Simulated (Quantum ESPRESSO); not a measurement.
## Single-point calculation, with input and output: WSi2 (part 2 of 2)

The same run, continued: WSi2 (3 atoms in the cell); Kohn-Sham DFT of a periodic cell, r2SCAN, SG15 PBE 1.2, no spin polarisation (Quantum ESPRESSO 7.5); cutoff 1020.43 eV, 5×5×5 k-mesh, fermi-dirac of 0.05 eV. The structure derives from an entry of the Crystallography Open Database. The volume is scaled by 0.98.

Geometry of the input (Å; fractional positions):
```
-1.5961  1.5961  3.8887
1.5961  -1.5961  3.8887
1.5961  1.5961  -3.8887
W  0.0000  0.0000  0.0000
Si 0.6653  0.6653  -0.0000
Si 0.3347  0.3347  0.0000
```

## The program's output, continued
```
   -53.6879 -17.8107 -17.6664 -17.6027  -5.2472  -5.2381  -5.1277  -5.1196
    -5.1153  -5.0984  -5.0952  10.2421  13.6254  15.7415  17.5195  18.7277
    19.3011  19.5691  24.4160  24.9231  25.4035  26.9434  27.2647  29.1528
    30.5137  32.9082

          k = 0.5634 0.8451 0.1156 (  2932 PWs)   bands (ev):

   -53.6829 -17.7919 -17.7919 -17.5911  -5.2429  -5.2427  -5.1244  -5.1184
    -5.1170  -5.0981  -5.0974  12.0695  13.1351  15.6539  16.6373  18.3655
    18.8958  19.3881  23.2416  24.0474  25.8633  27.1293  27.8351  29.1786
    30.5712  32.8403

          k =-0.5634-0.2817 0.1156 (  2934 PWs)   bands (ev):

   -53.6879 -17.8107 -17.6664 -17.6027  -5.2472  -5.2381  -5.1277  -5.1196
    -5.1153  -5.0984  -5.0952  10.2421  13.6254  15.7415  17.5195  18.7277
    19.3011  19.5691  24.4160  24.9231  25.4035  26.9434  27.2647  29.1528
    30.5137  32.9082

          k =-0.2817 0.0000 0.1156 (  2933 PWs)   bands (ev):

   -53.6961 -17.6908 -17.6228 -17.6003  -5.2449  -5.2393  -5.1317  -5.1229
    -5.1128  -5.0961  -5.0940   7.8548  14.6839  16.6157  18.2612  19.4252
    19.4917  20.8969  23.6224  24.4388  26.7401  26.7696  27.5266  28.8205
    30.4209  32.4272

          k = 0.2817 0.2817 0.2313 (  2930 PWs)   bands (ev):

   -53.6929 -17.6852 -17.6784 -17.6179  -5.2426  -5.2421  -5.1298  -5.1219
    -5.1138  -5.0960  -5.0957   8.8096  13.9943  16.8467  18.1743  18.5920
    19.0957  19.9427  24.3261  24.7493  26.2242  27.4993  27.7691  28.8257
    31.4949  31.5312

          k = 0.5634 0.5634 0.2313 (  2923 PWs)   bands (ev):

   -53.6829 -17.7935 -17.7902 -17.5900  -5.2429  -5.2427  -5.1244  -5.1184
    -5.1170  -5.0979  -5.0975  11.5933  13.8578  15.0950  16.9310  18.4117
    19.1216  19.5455  22.9200  24.6078  25.1758  26.9606  27.1277  29.5573
    30.7499  34.1546

          k = 0.8451 0.8451 0.2313 (  2923 PWs)   bands (ev):

   -53.6829 -17.7935 -17.7902 -17.5900  -5.2429  -5.2427  -5.1244  -5.1184
    -5.1170  -5.0979  -5.0975  11.5933  13.8578  15.0950  16.9310  18.4117
    19.1216  19.5455  22.9200  24.6078  25.1758  26.9606  27.1277  29.5573
    30.7499  34.1545

          k =-0.2817-0.2817 0.2313 (  2930 PWs)   bands (ev):

   -53.6929 -17.6852 -17.6784 -17.6179  -5.2426  -5.2421  -5.1298  -5.1219
    -5.1138  -5.0960  -5.0957   8.8096  13.9943  16.8467  18.1743  18.5920
    19.0957  19.9427  24.3261  24.7493  26.2242  27.4993  27.7691  28.8257
    31.4949  31.5312

          k = 0.0000 0.0000 0.2313 (  2968 PWs)   bands (ev):

   -53.6992 -17.6361 -17.6085 -17.6085  -5.2418  -5.2418  -5.1331  -5.1242
    -5.1120  -5.0944  -5.0944   7.5370  13.2861  18.2679  19.2615  19.3849
    19.3849  22.6366  23.9056  24.2067  24.2067  26.1333  28.5680  28.9421
    28.9421  32.9249

          k = 0.5634 0.2817 0.3469 (  2934 PWs)   bands (ev):

   -53.6879 -17.8109 -17.6666 -17.6055  -5.2472  -5.2381  -5.1276  -5.1195
    -5.1153  -5.0985  -5.0953  10.9243  12.7708  15.4637  17.4749  18.7556
    19.4754  20.3098  23.0378  24.3333  25.7286  27.1863  28.5950  29.7531
    31.4769  32.5585

          k = 0.8451 0.5634 0.3469 (  2923 PWs)   bands (ev):

   -53.6829 -17.7935 -17.7902 -17.5900  -5.2429  -5.2427  -5.1244  -5.1184
    -5.1170  -5.0979  -5.0975  11.5933  13.8578  15.0950  16.9310  18.4117
    19.1216  19.5455  22.9200  24.6078  25.1758  26.9606  27.1277  29.5573
    30.7499  34.1545

          k = 1.1268 0.8451 0.3469 (  2934 PWs)   bands (ev):

   -53.6879 -17.8109 -17.6666 -17.6055  -5.2472  -5.2381  -5.1276  -5.1195
    -5.1153  -5.0985  -5.0953  10.9243  12.7708  15.4637  17.4749  18.7556
    19.4754  20.3098  23.0378  24.3333  25.7286  27.1863  28.5950  29.7531
    31.4769  32.5585

          k = 0.0000-0.2817 0.3469 (  2933 PWs)   bands (ev):

   -53.6960 -17.6916 -17.6319 -17.6010  -5.2450  -5.2393  -5.1315  -5.1227
    -5.1129  -5.0963  -5.0943   8.7302  12.6665  16.6538  19.2055  19.2667
    19.8686  21.2861  23.0374  24.7276  25.3106  26.5701  29.4898  29.8889
    30.4741  32.1594

          k = 0.2817 0.0000 0.3469 (  2933 PWs)   bands (ev):

   -53.6960 -17.6916 -17.6319 -17.6010  -5.2450  -5.2393  -5.1315  -5.1227
    -5.1129  -5.0963  -5.0943   8.7302  12.6665  16.6538  19.2055  19.2667
    19.8686  21.2861  23.0374  24.7276  25.3106  26.5701  29.4898  29.8889
    30.4741  32.1595

          k =-0.5634 0.2817-0.1156 (  2934 PWs)   bands (ev):

   -53.6879 -17.8107 -17.6664 -17.6027  -5.2472  -5.2381  -5.1277  -5.1196
    -5.1153  -5.0984  -5.0952  10.2421  13.6254  15.7415  17.5195  18.7277
    19.3011  19.5691  24.4160  24.9231  25.4035  26.9434  27.2647  29.1528
    30.5137  32.9082

          k =-0.2817 0.5634-0.1156 (  2934 PWs)   bands (ev):

   -53.6879 -17.8107 -17.6664 -17.6027  -5.2472  -5.2381  -5.1277  -5.1196
    -5.1153  -5.0984  -5.0952  10.2421  13.6254  15.7415  17.5195  18.7277
    19.3011  19.5691  24.4160  24.9231  25.4035  26.9434  27.2647  29.1528
    30.5137  32.9082

          k =-0.0000 0.8451-0.1156 (  2938 PWs)   bands (ev):

   -53.6909 -17.8226 -17.6162 -17.5880  -5.2499  -5.2351  -5.1299  -5.1198
    -5.1143  -5.0990  -5.0938  10.9303  12.3116  14.1691  18.6864  19.1833
    19.2381  21.6287  24.0312  24.9861  25.3134  27.1740  27.5559  28.4569
    31.1019  32.0695

          k =-1.1268-0.2817-0.1156 (  2935 PWs)   bands (ev):

   -53.6929 -17.6849 -17.6796 -17.6254  -5.2426  -5.2421  -5.1296  -5.1217
    -5.1139  -5.0961  -5.0960   9.9303  12.1892  16.8975  16.9310  19.9272
    20.0199  20.7937  22.4436  23.9728  26.2601  27.8209  29.2263  29.3410
    31.8141  32.2874

          k =-0.8451 0.0000-0.1156 (  2938 PWs)   bands (ev):

   -53.6909 -17.8226 -17.6162 -17.5880  -5.2499  -5.2351  -5.1299  -5.1198
    -5.1143  -5.0990  -5.0938  10.9303  12.3116  14.1691  18.6864  19.1833
    19.2381  21.6287  24.0312  24.9861  25.3134  27.1740  27.5559  28.4569
    31.1019  32.0695

          k =-0.2817 0.2817 0.0000 (  2924 PWs)   bands (ev):

   -53.6930 -17.6851 -17.6776 -17.6135  -5.2426  -5.2421  -5.1299  -5.1220
    -5.1137  -5.0960  -5.0954   8.3796  15.7087  16.5051  16.7972  18.8136
    19.1700  20.1736  24.9192  26.0015  26.0315  26.3984  26.5010  29.2500
    30.0982  30.8567

          k = 0.0000 0.5634 0.0000 (  2924 PWs)   bands (ev):

   -53.6910 -17.8222 -17.6106 -17.5876  -5.2499  -5.2351  -5.1300  -5.1200
    -5.1142  -5.0988  -5.0937   9.6525  13.3455  15.9789  17.3730  19.1958
    19.3636  20.6013  24.2471  25.0763  25.5315  26.9291  28.4522  29.6859
    30.2446  32.1466

          k = 0.2817 0.8451 0.0000 (  2943 PWs)   bands (ev):

   -53.6879 -17.8109 -17.6667 -17.6073  -5.2472  -5.2381  -5.1276  -5.1195
    -5.1153  -5.0986  -5.0954  11.6873  12.2730  14.4940  18.1464  18.9241
    19.2312  20.6108  23.4137  24.3040  24.7514  26.3637  29.8485  30.3342
    31.1632  32.7413

          k =-0.8451-0.2817 0.0000 (  2943 PWs)   bands (ev):

   -53.6879 -17.8109 -17.6667 -17.6073  -5.2472  -5.2381  -5.1276  -5.1195
    -5.1153  -5.0986  -5.0954  11.6873  12.2730  14.4940  18.1464  18.9241
    19.2312  20.6108  23.4137  24.3040  24.7514  26.3637  29.8485  30.3342
    31.1632  32.7413

          k =-0.5634 0.0000 0.0000 (  2924 PWs)   bands (ev):

   -53.6910 -17.8222 -17.6106 -17.5876  -5.2499  -5.2351  -5.1300  -5.1200
    -5.1142  -5.0988  -5.0937   9.6525  13.3455  15.9789  17.3730  19.1958
    19.3636  20.6013  24.2471  25.0763  25.5315  26.9291  28.4522  29.6859
    30.2446  32.1465

          k =-0.0000 0.5634 0.2313 (  2935 PWs)   bands (ev):

   -53.6910 -17.8224 -17.6127 -17.5878  -5.2499  -5.2351  -5.1300  -5.1199
    -5.1142  -5.0989  -5.0937  10.0201  12.8511  16.0799  17.0161  19.2005
    19.2232  21.1211  24.2788  25.5349  25.5689  26.9136  27.8677  29.3402
    30.3710  32.3315

          k = 0.2817 0.8451 0.2313 (  2934 PWs)   bands (ev):

   -53.6879 -17.8109 -17.6666 -17.6055  -5.2472  -5.2381  -5.1276  -5.1195
    -5.1153  -5.0985  -5.0953  10.9243  12.7708  15.4637  17.4749  18.7556
    19.4754  20.3098  23.0378  24.3333  25.7286  27.1863  28.5950  29.7531
    31.4769  32.5585

          k = 0.5634 1.1268 0.2313 (  2934 PWs)   bands (ev):

   -53.6879 -17.8109 -17.6666 -17.6055  -5.2472  -5.2381  -5.1276  -5.1195
    -5.1153  -5.0985  -5.0953  10.9243  12.7708  15.4637  17.4749  18.7556
    19.4754  20.3098  23.0378  24.3333  25.7286  27.1863  28.5950  29.7531
    31.4769  32.5585

          k =-0.5634 0.0000 0.2313 (  2935 PWs)   bands (ev):

   -53.6910 -17.8224 -17.6127 -17.5878  -5.2499  -5.2351  -5.1300  -5.1199
    -5.1142  -5.0989  -5.0937  10.0201  12.8511  16.0799  17.0161  19.2005
    19.2232  21.1211  24.2788  25.5349  25.5689  26.9136  27.8677  29.3402
    30.3710  32.3315

          k =-0.2817 0.2817 0.2313 (  2930 PWs)   bands (ev):

   -53.6929 -17.6852 -17.6784 -17.6179  -5.2426  -5.2421  -5.1298  -5.1219
    -5.1138  -5.0960  -5.0957   8.8096  13.9943  16.8467  18.1743  18.5920
    19.0957  19.9427  24.3261  24.7493  26.2242  27.4993  27.7691  28.8257
    31.4949  31.5312

          k = 0.2817 0.5634 0.3469 (  2934 PWs)   bands (ev):

   -53.6879 -17.8109 -17.6666 -17.6055  -5.2472  -5.2381  -5.1276  -5.1195
    -5.1153  -5.0985  -5.0953  10.9243  12.7708  15.4637  17.4749  18.7556
    19.4754  20.3098  23.0378  24.3333  25.7286  27.1863  28.5950  29.7531
    31.4769  32.5585

          k = 0.5634 0.8451 0.3469 (  2923 PWs)   bands (ev):

   -53.6829 -17.7935 -17.7902 -17.5900  -5.2429  -5.2427  -5.1244  -5.1184
    -5.1170  -5.0979  -5.0975  11.5933  13.8578  15.0950  16.9310  18.4117
    19.1216  19.5455  22.9200  24.6078  25.1758  26.9606  27.1277  29.5573
    30.7499  34.1545

          k = 0.8451 1.1268 0.3469 (  2934 PWs)   bands (ev):

   -53.6879 -17.8109 -17.6666 -17.6055  -5.2472  -5.2381  -5.1276  -5.1195
    -5.1153  -5.0985  -5.0953  10.9243  12.7708  15.4637  17.4749  18.7556
    19.4754  20.3098  23.0378  24.3333  25.7286  27.1863  28.5950  29.7531
    31.4769  32.5585

          k =-0.2817 0.0000 0.3469 (  2933 PWs)   bands (ev):

   -53.6960 -17.6916 -17.6319 -17.6010  -5.2450  -5.2393  -5.1315  -5.1227
    -5.1129  -5.0963  -5.0943   8.7302  12.6665  16.6538  19.2055  19.2667
    19.8686  21.2861  23.0374  24.7276  25.3106  26.5701  29.4898  29.8889
    30.4741  32.1595

          k = 0.0000 0.2817 0.3469 (  2933 PWs)   bands (ev):

   -53.6960 -17.6916 -17.6319 -17.6010  -5.2450  -5.2393  -5.1315  -5.1227
    -5.1129  -5.0963  -5.0943   8.7302  12.6665  16.6538  19.2055  19.2667
    19.8686  21.2861  23.0374  24.7276  25.3106  26.5701  29.4898  29.8890
    30.4741  32.1595

          k = 0.5634 0.5634 0.4625 (  2932 PWs)   bands (ev):

   -53.6829 -17.7919 -17.7919 -17.5911  -5.2429  -5.2427  -5.1244  -5.1184
    -5.1170  -5.0981  -5.0974  12.0695  13.1351  15.6539  16.6373  18.3655
    18.8958  19.3881  23.2416  24.0474  25.8633  27.1293  27.8351  29.1786
    30.5712  32.8403

          k = 0.8451 0.8451 0.4625 (  2932 PWs)   bands (ev):

   -53.6829 -17.7919 -17.7919 -17.5911  -5.2429  -5.2427  -5.1244  -5.1184
    -5.1170  -5.0981  -5.0974  12.0695  13.1351  15.6539  16.6373  18.3655
    18.8958  19.3881  23.2416  24.0474  25.8633  27.1293  27.8351  29.1786
    30.5712  32.8403

          k = 1.1268 1.1268 0.4625 (  2935 PWs)   bands (ev):

   -53.6929 -17.6849 -17.6796 -17.6254  -5.2426  -5.2421  -5.1296  -5.1217
    -5.1139  -5.0961  -5.0960   9.9303  12.1892  16.8975  16.9310  19.9272
    20.0199  20.7937  22.4436  23.9728  26.2601  27.8209  29.2263  29.3410
    31.8140  32.2879

          k = 0.0000 0.0000 0.4625 (  2916 PWs)   bands (ev):

   -53.6991 -17.6474 -17.6094 -17.6094  -5.2419  -5.2419  -5.1328  -5.1239
    -5.1121  -5.0948  -5.0948   8.8433  11.0808  17.9770  19.4116  20.5065
    20.5065  22.2408  22.2408  22.7372  25.6033  28.0898  28.6846  30.6764
    30.6764  30.9972

          k = 0.2817 0.2817 0.4625 (  2935 PWs)   bands (ev):

   -53.6929 -17.6849 -17.6796 -17.6254  -5.2426  -5.2421  -5.1296  -5.1217
    -5.1139  -5.0961  -5.0960   9.9303  12.1892  16.8975  16.9310  19.9272
    20.0199  20.7937  22.4436  23.9728  26.2601  27.8209  29.2263  29.3410
    31.8140  32.2874

          k =-0.5634 0.5634 0.0000 (  2940 PWs)   bands (ev):

   -53.6829 -17.7945 -17.7892 -17.5894  -5.2429  -5.2427  -5.1244  -5.1185
    -5.1169  -5.0982  -5.0971  11.3041  14.8253  15.0167  16.1761  18.1747
    18.8702  19.8514  24.2444  25.3086  25.4850  26.1649  26.5358  27.6439
    31.5178  32.0954

          k =-0.2817 0.8451 0.0000 (  2943 PWs)   bands (ev):

   -53.6879 -17.8109 -17.6667 -17.6073  -5.2472  -5.2381  -5.1276  -5.1195
    -5.1153  -5.0986  -5.0954  11.6873  12.2730  14.4940  18.1464  18.9241
    19.2312  20.6108  23.4137  24.3040  24.7514  26.3637  29.8485  30.3342
    31.1632  32.7413

          k =-0.0000 1.1268 0.0000 (  2938 PWs)   bands (ev):

   -53.6960 -17.6918 -17.6377 -17.6014  -5.2450  -5.2393  -5.1314  -5.1226
    -5.1130  -5.0965  -5.0945   9.8670  11.1273  16.3098  18.9695  20.1672
    20.5353  21.6315  22.0476  23.7234  26.4963  28.0431  28.4598  29.3414
    30.2894  31.5451

          k =-1.1268 0.0000 0.0000 (  2938 PWs)   bands (ev):

   -53.6960 -17.6918 -17.6377 -17.6014  -5.2450  -5.2393  -5.1314  -5.1226
    -5.1130  -5.0965  -5.0945   9.8670  11.1273  16.3098  18.9695  20.1672
    20.5353  21.6315  22.0476  23.7234  26.4963  28.0431  28.4598  29.3414
    30.2894  31.5451

          k =-0.8451 0.2817 0.0000 (  2943 PWs)   bands (ev):

   -53.6879 -17.8109 -17.6667 -17.6073  -5.2472  -5.2381  -5.1276  -5.1195
    -5.1153  -5.0986  -5.0954  11.6873  12.2730  14.4940  18.1464  18.9241
    19.2312  20.6108  23.4137  24.3040  24.7514  26.3637  29.8485  30.3342
    31.1632  32.7413

          k =-0.2817 0.5634 0.1156 (  2934 PWs)   bands (ev):

   -53.6879 -17.8107 -17.6664 -17.6027  -5.2472  -5.2381  -5.1277  -5.1196
    -5.1153  -5.0984  -5.0952  10.2421  13.6254  15.7415  17.5195  18.7277
    19.3011  19.5691  24.4160  24.9231  25.4035  26.9434  27.2647  29.1528
    30.5137  32.9082

          k = 0.0000 0.8451 0.1156 (  2938 PWs)   bands (ev):

   -53.6909 -17.8226 -17.6162 -17.5880  -5.2499  -5.2351  -5.1299  -5.1198
    -5.1143  -5.0990  -5.0938  10.9303  12.3116  14.1691  18.6864  19.1833
    19.2381  21.6287  24.0312  24.9861  25.3134  27.1740  27.5559  28.4569
    31.1019  32.0694

          k = 0.2817 1.1268 0.1156 (  2935 PWs)   bands (ev):

   -53.6929 -17.6849 -17.6796 -17.6254  -5.2426  -5.2421  -5.1296  -5.1217
    -5.1139  -5.0961  -5.0960   9.9303  12.1892  16.8975  16.9310  19.9272
    20.0199  20.7937  22.4436  23.9728  26.2601  27.8209  29.2263  29.3410
    31.8140  32.2874

          k =-0.8451 0.0000 0.1156 (  2938 PWs)   bands (ev):

   -53.6909 -17.8226 -17.6162 -17.5880  -5.2499  -5.2351  -5.1299  -5.1198
    -5.1143  -5.0990  -5.0938  10.9303  12.3116  14.1691  18.6864  19.1833
    19.2381  21.6287  24.0312  24.9861  25.3134  27.1740  27.5559  28.4569
    31.1019  32.0694

          k =-0.5634 0.2817 0.1156 (  2934 PWs)   bands (ev):

   -53.6879 -17.8107 -17.6664 -17.6027  -5.2472  -5.2381  -5.1277  -5.1196
    -5.1153  -5.0984  -5.0952  10.2421  13.6254  15.7415  17.5195  18.7277
    19.3011  19.5691  24.4160  24.9231  25.4035  26.9434  27.2647  29.1528
    30.5137  32.9081

     the Fermi energy is    22.1950 ev

!    total energy              =    -558.64761401 Ry
     estimated scf accuracy    <          1.3E-09 Ry
     smearing contrib. (-TS)   =      -0.00020724 Ry
     internal energy E=F+TS    =    -558.64740677 Ry

     The total energy is F=E-TS. E is the sum of the following terms:
     one-electron contribution =    -272.92649952 Ry
     hartree contribution      =     166.84676762 Ry
     xc contribution           =     -46.84948292 Ry
     ewald contribution        =    -405.71819195 Ry

     convergence has been achieved in  11 iterations

     Computing stress (Cartesian axis) and pressure

          total   stress  (Ry/bohr**3)                   (kbar)     P=        5.07
   0.00001562   0.00000000  -0.00000001            2.30        0.00       -0.00
   0.00000000   0.00001563   0.00000001            0.00        2.30        0.00
  -0.00000001   0.00000001   0.00007221           -0.00        0.00       10.62

=------------------------------------------------------------------------------=
   JOB DONE.
=------------------------------------------------------------------------------=
```

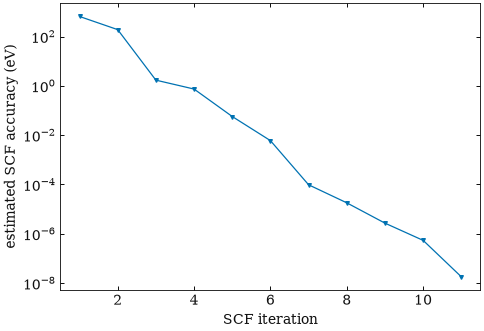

*Convergence of the self-consistent field: estimated SCF accuracy against the iteration.*

The field takes 11 iterations in all.

## Results in brief

- outcome: converged
- space group (tolerance 0.01 Å): I4/mmm (139)
- electrons treated: 36
- free energy: −7600.7880 eV
- Fermi energy: 22.195 eV
- gap on the k-point mesh: none (metallic)
- pressure: 0.51 GPa
- hardware: 4 threads of Intel Xeon (Granite Rapids), 128 GiB of memory available, shared host
- wall time: 2 min (CPU time 7.9 min)
- peak memory: 0.4 GiB

## Notes

Further notes kept with the run: potentials made for another functional. Points of doubt noted for this run: coarse mesh; potentials made for another functional. Spin–orbit coupling is left out, which matters for W. The k-point mesh is coarse for a cell of this size, so the results may not be converged.
